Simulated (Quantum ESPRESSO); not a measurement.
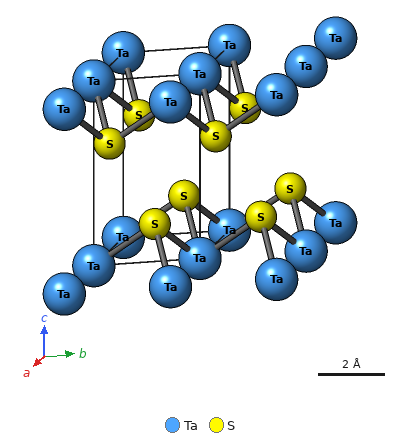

The structure (ball-and-stick view of the cell of the calculation, repeated 2 × 2 × 1, seen slightly off an axis). Near neighbours in the crystal (not all of them lie inside the picture): Ta has 6 S at 2.43 Å; S has 3 Ta at 2.43 Å.

## Band-structure run, with input and output: TaS$_{2}$ (part 1 of 2)

System: TaS$_{2}$ (3 atoms in the cell).
Method: Kohn-Sham DFT of a periodic cell, LDA, GBRV 1.5 LDA, no spin polarisation (Quantum ESPRESSO 7.5).

The structure derives from an entry of the Crystallography Open Database.

## Input file
```
&CONTROL
  calculation = 'scf'
  prefix = 'pwscf'
  outdir = './tmp'
  pseudo_dir = './pseudo'
  tprnfor = .true.
  tstress = .true.
  disk_io = 'low'
/
&SYSTEM
  ibrav = 0
  celldm(1) = 8
  nat = 3
  ntyp = 2
  ecutwfc = 56
  ecutrho = 448
  nbnd = 19
  occupations = 'smearing'
  smearing = 'fd'
  degauss = 0.00367493
/
&ELECTRONS
  conv_thr = 6d-10
  electron_maxstep = 120
  mixing_beta = 0.5
/
ATOMIC_SPECIES
Ta   180.9479 ta_lda_v1.uspp.F.UPF
S     32.0600 s_lda_v1.4.uspp.F.UPF
CELL_PARAMETERS alat
  0.7913228146870   0.0000000000000   0.0000000000000
 -0.3956614073435   0.6853056601184   0.0000000000000
  0.0000000000000   0.0000000000000   1.3842243862884
ATOMIC_POSITIONS crystal
Ta     0.0000000000    0.0000000000    0.0000000000
S      0.6666666667    0.3333333333    0.7500000000
S      0.3333333333    0.6666666667    0.2500000000
K_POINTS automatic
9 9 5 0 0 0
```

## File bands.in
```
&CONTROL
  calculation = 'bands'
  prefix = 'pwscf'
  outdir = './tmp'
  pseudo_dir = './pseudo'
  disk_io = 'low'
  verbosity = 'high'
/
&SYSTEM
  ibrav = 0
  celldm(1) = 8
  nat = 3
  ntyp = 2
  ecutwfc = 56
  ecutrho = 448
  nbnd = 19
  occupations = 'smearing'
  smearing = 'fd'
  degauss = 0.00367493
/
&ELECTRONS
  conv_thr = 1d-08
  electron_maxstep = 120
  mixing_beta = 0.5
  diago_full_acc = .true.
  startingwfc = 'random'
/
ATOMIC_SPECIES
Ta   180.9479 ta_lda_v1.uspp.F.UPF
S     32.0600 s_lda_v1.4.uspp.F.UPF
CELL_PARAMETERS alat
  0.7913228146870   0.0000000000000   0.0000000000000
 -0.3956614073435   0.6853056601184   0.0000000000000
  0.0000000000000   0.0000000000000   1.3842243862884
ATOMIC_POSITIONS crystal
Ta     0.0000000000    0.0000000000    0.0000000000
S      0.6666666667    0.3333333333    0.7500000000
S      0.3333333333    0.6666666667    0.2500000000
K_POINTS crystal
60
 0.0000000000  0.0000000000  0.0000000000 1
 0.0625000000  0.0000000000  0.0000000000 1
 0.1250000000  0.0000000000  0.0000000000 1
 0.1875000000  0.0000000000  0.0000000000 1
 0.2500000000  0.0000000000  0.0000000000 1
 0.3125000000  0.0000000000  0.0000000000 1
 0.3750000000  0.0000000000  0.0000000000 1
 0.4375000000  0.0000000000  0.0000000000 1
 0.5000000000  0.0000000000  0.0000000000 1
 0.4583333333  0.0833333333  0.0000000000 1
 0.4166666667  0.1666666667  0.0000000000 1
 0.3750000000  0.2500000000  0.0000000000 1
 0.3333333333  0.3333333333  0.0000000000 1
 0.2962962963  0.2962962963  0.0000000000 1
 0.2592592593  0.2592592593  0.0000000000 1
 0.2222222222  0.2222222222  0.0000000000 1
 0.1851851852  0.1851851852  0.0000000000 1
 0.1481481481  0.1481481481  0.0000000000 1
 0.1111111111  0.1111111111  0.0000000000 1
 0.0740740741  0.0740740741  0.0000000000 1
 0.0370370370  0.0370370370  0.0000000000 1
 0.0000000000  0.0000000000  0.0000000000 1
 0.0000000000  0.0000000000  0.1250000000 1
 0.0000000000  0.0000000000  0.2500000000 1
 0.0000000000  0.0000000000  0.3750000000 1
 0.0000000000  0.0000000000  0.5000000000 1
 0.0625000000  0.0000000000  0.5000000000 1
 0.1250000000  0.0000000000  0.5000000000 1
 0.1875000000  0.0000000000  0.5000000000 1
 0.2500000000  0.0000000000  0.5000000000 1
 0.3125000000  0.0000000000  0.5000000000 1
 0.3750000000  0.0000000000  0.5000000000 1
 0.4375000000  0.0000000000  0.5000000000 1
 0.5000000000  0.0000000000  0.5000000000 1
 0.4666666667  0.0666666667  0.5000000000 1
 0.4333333333  0.1333333333  0.5000000000 1
 0.4000000000  0.2000000000  0.5000000000 1
 0.3666666667  0.2666666667  0.5000000000 1
 0.3333333333  0.3333333333  0.5000000000 1
 0.3030303030  0.3030303030  0.5000000000 1
 0.2727272727  0.2727272727  0.5000000000 1
 0.2424242424  0.2424242424  0.5000000000 1
 0.2121212121  0.2121212121  0.5000000000 1
 0.1818181818  0.1818181818  0.5000000000 1
 0.1515151515  0.1515151515  0.5000000000 1
 0.1212121212  0.1212121212  0.5000000000 1
 0.0909090909  0.0909090909  0.5000000000 1
 0.0606060606  0.0606060606  0.5000000000 1
 0.0303030303  0.0303030303  0.5000000000 1
 0.0000000000  0.0000000000  0.5000000000 1
 0.5000000000  0.0000000000  0.5000000000 1
 0.5000000000  0.0000000000  0.3750000000 1
 0.5000000000  0.0000000000  0.2500000000 1
 0.5000000000  0.0000000000  0.1250000000 1
 0.5000000000  0.0000000000  0.0000000000 1
 0.3333333333  0.3333333333  0.0000000000 1
 0.3333333333  0.3333333333  0.1250000000 1
 0.3333333333  0.3333333333  0.2500000000 1
 0.3333333333  0.3333333333  0.3750000000 1
 0.3333333333  0.3333333333  0.5000000000 1
```

Launch command:
```bash
OMP_NUM_THREADS=1 mpirun -n 2 pw.x -nk 2 -in pw.in > pw.out
OMP_NUM_THREADS=1 mpirun -n 2 pw.x -nk 2 -in bands.in > bands.out
```

## The program's output
```
This program is part of the open-source Quantum ESPRESSO suite
     for quantum simulation of materials; please cite
         "P. Giannozzi et al., J. Phys.:Condens. Matter 21 395502 (2009);
         "P. Giannozzi et al., J. Phys.:Condens. Matter 29 465901 (2017);
         "P. Giannozzi et al., J. Chem. Phys. 152 154105 (2020);
          URL
     in publications or presentations arising from this work. More details at

     Message from routine setup:
     using ibrav=0 with symmetry is DISCOURAGED, use correct ibrav instead

     K-points division:     npool     =       2
     Subspace diagonalization in iterative solution of the eigenvalue problem:
     a serial algorithm will be used

     G-vector sticks info
     --------------------
     sticks:   dense  smooth     PW     G-vecs:    dense   smooth      PW
     Sum        1237     613    187                61575    21665    3539

     Using Slab Decomposition

     bravais-lattice index     =            0
     lattice parameter (alat)  =       8.0000  a.u.
     unit-cell volume          =     384.3390 (a.u.)^3
     number of atoms/cell      =            3
     number of atomic types    =            2
     number of electrons       =        25.00
     number of Kohn-Sham states=           19
     kinetic-energy cutoff     =      56.0000  Ry
     charge density cutoff     =     448.0000  Ry
     scf convergence threshold =      6.0E-10
     mixing beta               =       0.5000
     number of iterations used =            8  plain     mixing
     Exchange-correlation=  SLA  PZ   NOGX NOGC
                           (   1   1   0   0   0   0   0)

     celldm(1)=   8.000000  celldm(2)=   0.000000  celldm(3)=   0.000000
     celldm(4)=   0.000000  celldm(5)=   0.000000  celldm(6)=   0.000000

     crystal axes: (cart. coord. in units of alat)
               a(1) = (   0.791323   0.000000   0.000000 )
               a(2) = (  -0.395661   0.685306   0.000000 )
               a(3) = (   0.000000   0.000000   1.384224 )

     reciprocal axes: (cart. coord. in units 2 pi/alat)
               b(1) = (  1.263707  0.729601 -0.000000 )
               b(2) = (  0.000000  1.459203  0.000000 )
               b(3) = (  0.000000 -0.000000  0.722426 )

     PseudoPot. # 1 for Ta read from file:
     ta_lda_v1.uspp.F.UPF
     Pseudo is Ultrasoft + core correction, Zval = 13.0
     Generated by new atomic code, or converted to UPF format
     Using radial grid of  921 points,  7 beta functions with:
                l(1) =   0
                l(2) =   0
                l(3) =   1
                l(4) =   1
                l(5) =   2
                l(6) =   2
                l(7) =   3
     Q(r) pseudized with  6 coefficients,  rinner =    1.300   1.300   1.300
                                                       1.300   1.300   1.300
                                                       1.300

     PseudoPot. # 2 for S  read from file:
     s_lda_v1.4.uspp.F.UPF
     Pseudo is Ultrasoft + core correction, Zval =  6.0
     Generated by new atomic code, or converted to UPF format
     Using radial grid of  907 points,  6 beta functions with:
                l(1) =   0
                l(2) =   0
                l(3) =   1
                l(4) =   1
                l(5) =   2
                l(6) =   2
     Q(r) pseudized with  8 coefficients,  rinner =    1.300   1.300   1.300
                                                       1.300   1.300

     atomic species   valence    mass     pseudopotential
     Ta               13.00   180.94790     Ta( 1.00)
     S                 6.00    32.06000     S ( 1.00)

     12 Sym. Ops., with inversion, found

   Cartesian axes

     site n.     atom                  positions (alat units)
         1        Ta     tau(   1) = (   0.0000000   0.0000000   0.0000000  )
         2        S      tau(   2) = (   0.3956614   0.2284352   1.0381683  )
         3        S      tau(   3) = (  -0.0000000   0.4568704   0.3460561  )

     number of k points=    50  Fermi-Dirac smearing, width (Ry)=  0.0037
                       cart. coord. in units 2pi/alat
        k(    1) = (   0.0000000   0.0000000   0.0000000), wk =   0.0049383
        k(    2) = (   0.0000000   0.0000000   0.1444852), wk =   0.0098765
        k(    3) = (   0.0000000   0.0000000   0.2889705), wk =   0.0098765
        k(    4) = (   0.0000000   0.1621337   0.0000000), wk =   0.0296296
        k(    5) = (   0.0000000   0.1621337   0.1444852), wk =   0.0296296
        k(    6) = (   0.0000000   0.1621337   0.2889705), wk =   0.0296296
        k(    7) = (   0.0000000   0.3242673   0.0000000), wk =   0.0296296
        k(    8) = (   0.0000000   0.3242673   0.1444852), wk =   0.0296296
        k(    9) = (   0.0000000   0.3242673   0.2889705), wk =   0.0296296
        k(   10) = (   0.0000000   0.4864010   0.0000000), wk =   0.0296296
        k(   11) = (   0.0000000   0.4864010   0.1444852), wk =   0.0296296
        k(   12) = (   0.0000000   0.4864010   0.2889705), wk =   0.0296296
        k(   13) = (   0.0000000   0.6485346   0.0000000), wk =   0.0296296
        k(   14) = (   0.0000000   0.6485346   0.1444852), wk =   0.0296296
        k(   15) = (   0.0000000   0.6485346   0.2889705), wk =   0.0296296
        k(   16) = (   0.1404119   0.2432005   0.0000000), wk =   0.0296296
        k(   17) = (   0.1404119   0.2432005   0.1444852), wk =   0.0592593
        k(   18) = (   0.1404119   0.2432005   0.2889705), wk =   0.0592593
        k(   19) = (   0.1404119   0.4053341   0.0000000), wk =   0.0592593
        k(   20) = (   0.1404119   0.4053341   0.1444852), wk =   0.0592593
        k(   21) = (   0.1404119   0.4053341   0.2889705), wk =   0.0592593
        k(   22) = (   0.1404119   0.5674678   0.0000000), wk =   0.0592593
        k(   23) = (   0.1404119   0.5674678   0.1444852), wk =   0.0592593
        k(   24) = (   0.1404119   0.5674678   0.2889705), wk =   0.0592593
        k(   25) = (   0.1404119   0.7296014   0.0000000), wk =   0.0296296
        k(   26) = (   0.1404119   0.7296014   0.1444852), wk =   0.0592593
        k(   27) = (   0.1404119   0.7296014   0.2889705), wk =   0.0592593
        k(   28) = (   0.2808237   0.4864010   0.0000000), wk =   0.0296296
        k(   29) = (   0.2808237   0.4864010   0.1444852), wk =   0.0592593
        k(   30) = (   0.2808237   0.4864010   0.2889705), wk =   0.0592593
        k(   31) = (   0.2808237   0.6485346   0.0000000), wk =   0.0592593
        k(   32) = (   0.2808237   0.6485346   0.1444852), wk =   0.0592593
        k(   33) = (   0.2808237   0.6485346   0.2889705), wk =   0.0592593
        k(   34) = (   0.4212356   0.7296014   0.0000000), wk =   0.0098765
        k(   35) = (   0.4212356   0.7296014   0.1444852), wk =   0.0197531
        k(   36) = (   0.4212356   0.7296014   0.2889705), wk =   0.0197531
        k(   37) = (   0.0000000   0.1621337  -0.1444852), wk =   0.0296296
        k(   38) = (   0.0000000   0.1621337  -0.2889705), wk =   0.0296296
        k(   39) = (   0.0000000   0.3242673  -0.1444852), wk =   0.0296296
        k(   40) = (   0.0000000   0.3242673  -0.2889705), wk =   0.0296296
        k(   41) = (   0.0000000   0.4864010  -0.1444852), wk =   0.0296296
        k(   42) = (   0.0000000   0.4864010  -0.2889705), wk =   0.0296296
        k(   43) = (   0.0000000   0.6485346  -0.1444852), wk =   0.0296296
        k(   44) = (   0.0000000   0.6485346  -0.2889705), wk =   0.0296296
        k(   45) = (  -0.1404119   0.4053341  -0.1444852), wk =   0.0592593
        k(   46) = (  -0.1404119   0.4053341  -0.2889705), wk =   0.0592593
        k(   47) = (  -0.1404119   0.5674678  -0.1444852), wk =   0.0592593
        k(   48) = (  -0.1404119   0.5674678  -0.2889705), wk =   0.0592593
        k(   49) = (  -0.2808237   0.6485346  -0.1444852), wk =   0.0592593
        k(   50) = (  -0.2808237   0.6485346  -0.2889705), wk =   0.0592593

     Dense  grid:    61575 G-vectors     FFT dimensions: (  45,  45,  75)

     Smooth grid:    21665 G-vectors     FFT dimensions: (  32,  32,  54)

     Initial potential from superposition of free atoms

     starting charge      24.9990, renormalised to      25.0000

     negative rho (up, down):  9.289E-02 0.000E+00
     Starting wfcs are   21 randomized atomic wfcs

     Self-consistent Calculation

     iteration #  1     ecut=    56.00 Ry     beta= 0.50
     Davidson diagonalization with overlap
     ethr =  1.00E-02,  avg # of iterations =  4.6

     Threshold (ethr) on eigenvalues was too large:
     Diagonalizing with lowered threshold

     Davidson diagonalization with overlap
     ethr =  4.35E-04,  avg # of iterations =  3.7

     negative rho (up, down):  9.548E-02 0.000E+00

     total energy              =    -190.31335217 Ry
     estimated scf accuracy    <       0.12089506 Ry

     iteration #  2     ecut=    56.00 Ry     beta= 0.50
     Davidson diagonalization with overlap
     ethr =  4.84E-04,  avg # of iterations =  2.1

     negative rho (up, down):  9.651E-02 0.000E+00

     total energy              =    -190.32344663 Ry
     estimated scf accuracy    <       0.06644769 Ry

     iteration #  3     ecut=    56.00 Ry     beta= 0.50
     Davidson diagonalization with overlap
     ethr =  2.66E-04,  avg # of iterations =  2.2

     negative rho (up, down):  9.755E-02 0.000E+00

     total energy              =    -190.33962880 Ry
     estimated scf accuracy    <       0.01785854 Ry

     iteration #  4     ecut=    56.00 Ry     beta= 0.50
     Davidson diagonalization with overlap
     ethr =  7.14E-05,  avg # of iterations =  1.6

     negative rho (up, down):  9.850E-02 0.000E+00

     total energy              =    -190.34177763 Ry
     estimated scf accuracy    <       0.00061167 Ry

     iteration #  5     ecut=    56.00 Ry     beta= 0.50
     Davidson diagonalization with overlap
     c_bands:  1 eigenvalues not converged
     ethr =  2.45E-06,  avg # of iterations =  7.9

     negative rho (up, down):  9.858E-02 0.000E+00

     total energy              =    -190.34195397 Ry
     estimated scf accuracy    <       0.00018501 Ry

     iteration #  6     ecut=    56.00 Ry     beta= 0.50
     Davidson diagonalization with overlap
     ethr =  7.40E-07,  avg # of iterations =  2.3

     negative rho (up, down):  9.860E-02 0.000E+00

     total energy              =    -190.34200808 Ry
     estimated scf accuracy    <       0.00002497 Ry

     iteration #  7     ecut=    56.00 Ry     beta= 0.50
     Davidson diagonalization with overlap
     ethr =  9.99E-08,  avg # of iterations =  2.8

     negative rho (up, down):  9.860E-02 0.000E+00

     total energy              =    -190.34201469 Ry
     estimated scf accuracy    <       0.00000013 Ry

     iteration #  8     ecut=    56.00 Ry     beta= 0.50
     Davidson diagonalization with overlap
     ethr =  5.18E-10,  avg # of iterations =  9.8

     negative rho (up, down):  9.860E-02 0.000E+00

     total energy              =    -190.34201606 Ry
     estimated scf accuracy    <       0.00000012 Ry

     iteration #  9     ecut=    56.00 Ry     beta= 0.50
     Davidson diagonalization with overlap
     ethr =  4.71E-10,  avg # of iterations =  1.0

     negative rho (up, down):  9.860E-02 0.000E+00

     total energy              =    -190.34201606 Ry
     estimated scf accuracy    <       0.00000003 Ry

     iteration # 10     ecut=    56.00 Ry     beta= 0.50
     Davidson diagonalization with overlap
     ethr =  1.06E-10,  avg # of iterations =  2.1

     negative rho (up, down):  9.860E-02 0.000E+00

     total energy              =    -190.34201606 Ry
     estimated scf accuracy    <          6.2E-10 Ry

     iteration # 11     ecut=    56.00 Ry     beta= 0.50
     Davidson diagonalization with overlap
     ethr =  2.49E-12,  avg # of iterations =  6.9

     negative rho (up, down):  9.860E-02 0.000E+00

     End of self-consistent calculation

          k = 0.0000 0.0000 0.0000 (  2685 PWs)   bands (ev):

   -58.3045 -24.7878 -24.7568 -24.7568  -4.6779  -2.5659   3.4100   6.1619
     6.1619   9.1183   9.6641   9.6641  10.3909  10.3909  10.6270  14.4894
    14.4894  15.5354  15.7710

          k = 0.0000 0.0000 0.1445 (  2714 PWs)   bands (ev):

   -58.3045 -24.7878 -24.7568 -24.7568  -4.5980  -2.7332   3.7607   6.1716
     6.1716   8.2482   9.6145   9.6145  10.3808  10.3808  11.1538  14.6307
    14.6307  15.5329  16.3145
```

Timing: the LDA band structure behind this (3 atoms in its input) took 81 s of wall time on 2 MPI ranks of Arm Neoverse V1. The host was shared with other jobs, which can slow a run.
